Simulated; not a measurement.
# WC: 9 runs along one coordinate

System: WC (2 atoms in the cell).
Method: DFT PBEsol, scalar-relativistic, plane waves, PAW, no spin polarisation.

The 9 runs differ only in the geometry, by a strain of the cell at fixed fractional positions. Against run 5, the strain is εxx = η. The structure derives from a Materials Project entry.

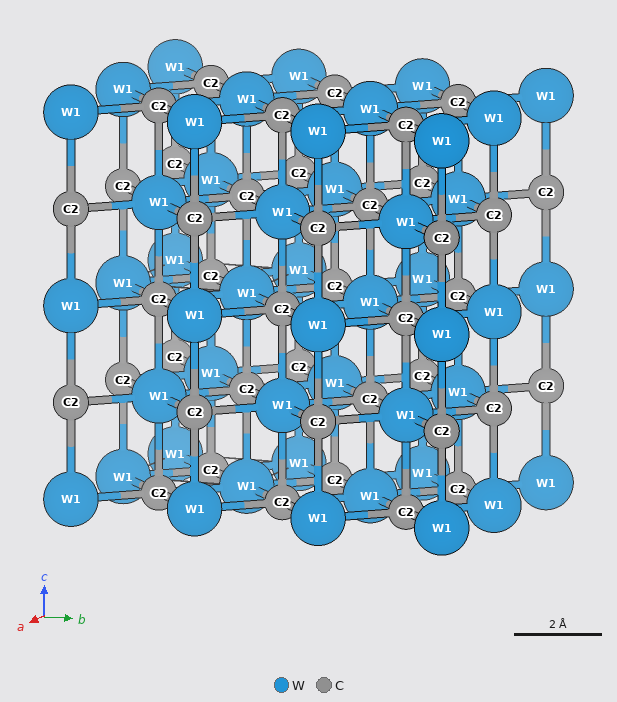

Figure 1. The structure of run 5 (ball-and-stick view of the cell 2 times as large as that of the calculation, set on its symmetry axes, repeated 2 × 3 × 2, seen slightly off an axis; atoms are numbered from 1 in the order of the input).

### Input of run 5
```yaml
crystal:
  lattice:
    - [0.0, 2.192684, 2.192684]
    - [2.27490965, 0.0, 2.192684]
    - [2.27490965, 2.192684, 0.0]
  atoms:
    - { symbol: W, position: [0.0, 0.0, 0.0] }
    - { symbol: C, position: [0.5, 0.5, 0.5] }
basis:
  ecutwfc: 420
kpoints:
  mp_grid: { grid: [18, 18, 18] }
hamiltonian:
  xc: pbesol
scf:
  occupations: { method: gaussian, width: 0.15 }
output:
  forces: true
  stress: true
  eigenvalues: true
```

Command:
```bash
dft run input.yaml --threads 1 --pin off --max-ram 1228MiB --backend cpu --events-out ev --progress --plain --runs-dir out
```

Lattice vectors (Å) and fractional positions of run 5:
```
   0.000000    2.192684    2.192684
   2.274910    0.000000    2.192684
   2.274910    2.192684    0.000000
W   0.000000  0.000000  0.000000
C   0.500000  0.500000  0.500000
```

Run 4 differs from it as follows:
```diff
-    - [2.27490965, 0.0, 2.192684]
-    - [2.27490965, 2.192684, 0.0]
+    - [2.11045835, 0.0, 2.192684]
+    - [2.11045835, 2.192684, 0.0]
```

### Results, with one run withheld

| run | strain parameter η (%) | free energy per atom, from the lowest run given (meV) | pressure (GPa) |
| --- | --- | --- | --- |
| 1 | −18.0723 | 836.12 | 100.16 |
| 2 | −14.4578 | 349.36 | 58.59 |
| 3 | −10.8434 | 78.73 | 27.78 |
| 4 | −7.2289 | ? | ? |
| 5 | 0.0000 | 0.00 | −20.84 |
| 6 | 3.6145 | 91.49 | −28.01 |
| 7 | 7.2289 | 201.74 | −32.64 |
| 8 | 9.0313 | 259.78 | −34.21 |
| 9 | 10.8434 | 318.47 | −35.43 |

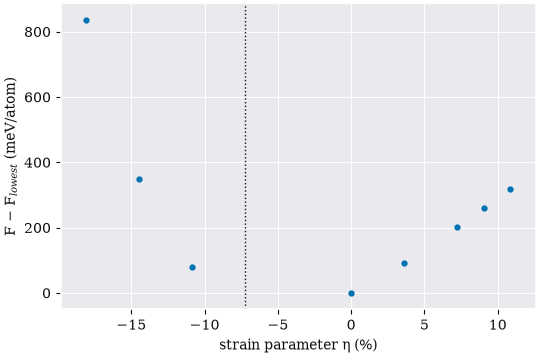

Figure 2. Free energy per atom of the runs given; the dotted line marks run 4.

Estimate the energy of run 4 from the others.

A cubic polynomial in the coordinate, fitted to the 8 runs given, misses them by at most 13.18 meV per atom. With x = η + 1.5819, it reads F = −48.047 + 18.659 x + 2.3318 x² − 0.12299 x³ (meV per atom). At run 4 it gives −56.91 meV per atom, and the run itself gives −39.26. The fit has its minimum at η = −4.7758 %.

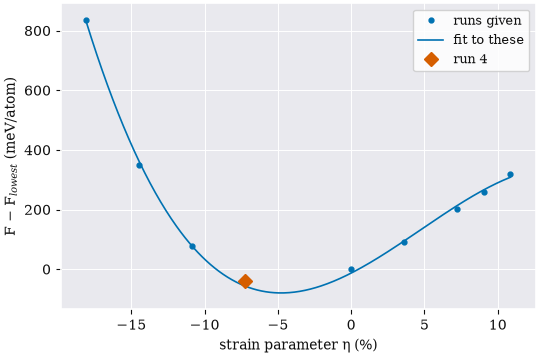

Figure 3. The fit and the withheld run.

### Output, shortened to warnings, some set-up lines, iterations and results (run 4)
```
Basis set: ecut = 420 eV, 395 PW (Γ), exchange–correlation on 48×48×48 points (8 copies of the dense FFT grid, shifted against one another)
Symmetry: 16 space group operations
k-points: 480 of 5832
Initial density: superposition of atomic densities (neutral atoms: chi_scale 0, normalization atom), corrected by the library's trained network
[...]
SCF iter   1: F=—  HF=-10502.789309 eV  |F-HF|=—  |Δ(HF+E_count)|=         —  Δρ=7.31e-3  dr2=9.76e-3  ethr=1.77e-3  ⟨swp⟩=5.0  Hψ=67518  notcnv=0  defer=322
SCF iter   2: F=—  HF=-10502.788224 eV  |F-HF|=—  |Δ(HF+E_count)|=   1.08e-3  Δρ=4.85e-3  dr2=4.74e-3  ethr=5.42e-5  ⟨swp⟩=1.0  Hψ=12000  notcnv=0  defer=339
SCF iter   3: F=—  HF=-10502.787250 eV  |F-HF|=—  |Δ(HF+E_count)|=   9.75e-4  Δρ=5.79e-4  dr2=4.34e-5  ethr=2.63e-5  ⟨swp⟩=1.9  Hψ=8182  notcnv=0  defer=339
SCF iter   4: F=—  HF=-10502.787230 eV  |F-HF|=—  |Δ(HF+E_count)|=   1.99e-5  Δρ=1.34e-4  dr2=2.16e-6  ethr=2.41e-7  ⟨swp⟩=2.9  Hψ=11296  notcnv=0  defer=339
SCF iter   5: F=-10502.787230 eV  HF=-10502.787230 eV  |F-HF|=3.30e-8  |Δ(HF+E_count)|=   3.58e-8  Δρ=1.83e-5  dr2=4.81e-8  ethr=1.20e-8  ⟨swp⟩=1.9  Hψ=8463  notcnv=0  …
SCF iter   6: F=-10502.787230 eV  HF=-10502.787230 eV  |F-HF|=9.64e-11  |Δ(HF+E_count)|=   1.68e-8  Δρ=2.28e-6  dr2=3.05e-10  ethr=2.67e-10  ⟨swp⟩=6.2  Hψ=33648  notcnv=0
SCF 1 converged in 6 iterations: F = -10502.787230 eV  dr2 = 3.05e-10
SCF converged after 6 iterations
Free energy (F): -10502.787230 eV
Harris-Foulkes:  -10502.787230 eV  (|F-HF|=9.64e-11)
Internal energy: -10502.777508 eV  (E = F + TS)
E sigma→0 (E₀):  -10502.782369 eV
Entropy (-TS):   -0.009722 eV (-4.861 meV/atom)
Fermi energy:    22.556498 eV
--- Per-component energies (eV) ---
  E_band       = -48.767211
  E_kinetic    = 544.494275
  E_local      = -635.716747  (includes V_loc(G=0)·N_el)
  E_nonlocal   = 29.239016
  E_hartree    = 223.814730
  E_xc         = -314.907826
  E_vxc        = -300.554842  (∫ρ·V_xc dr)
  E_paw        = -8531.270466  (= ΣΔE_a)
  E_vpaw       = -133.858069  (= ΣTr[D̂ρ^β])
  E_aug_tail   = -0.000059  (compensation charges beyond the density's cutoff)
  E_ewald      = -1818.673324
  E_core_change = 0.242893  (= ΣΔE_core)
  E_smearing   = -0.009722  (= −TS)
  E_closure    = -0.000000  (closes the sum)
  Σ components = -10502.787230   (vs F -10502.787230, Δ=0.00e0)
--- Forces (eV/Å), atoms counted from 1 ---
  atom   1  W      0.00000000     0.00000000    -0.00000000
  atom   2  C      0.00000000     0.00000000     0.00000000
  max |Σ_I F_I| component: 5.92e-31 eV/Å
--- Stress (GPa, compression-positive) ---
       23.846257       0.000000       0.000000
        0.000000      -3.585673       0.000000
        0.000000       0.000000      -3.585673
  P = ⅓ Tr σ = 5.5583 GPa (55.583 kbar)
```

Notes: Spin–orbit coupling is left out, which matters for W.

Time and hardware: 9 timed runs behind this (PBEsol single point; inputs of 2 atoms) took 4.5 to 5.8 s of wall time each (median 4.8 s), on one thread (processor not recorded). The program was a development build.
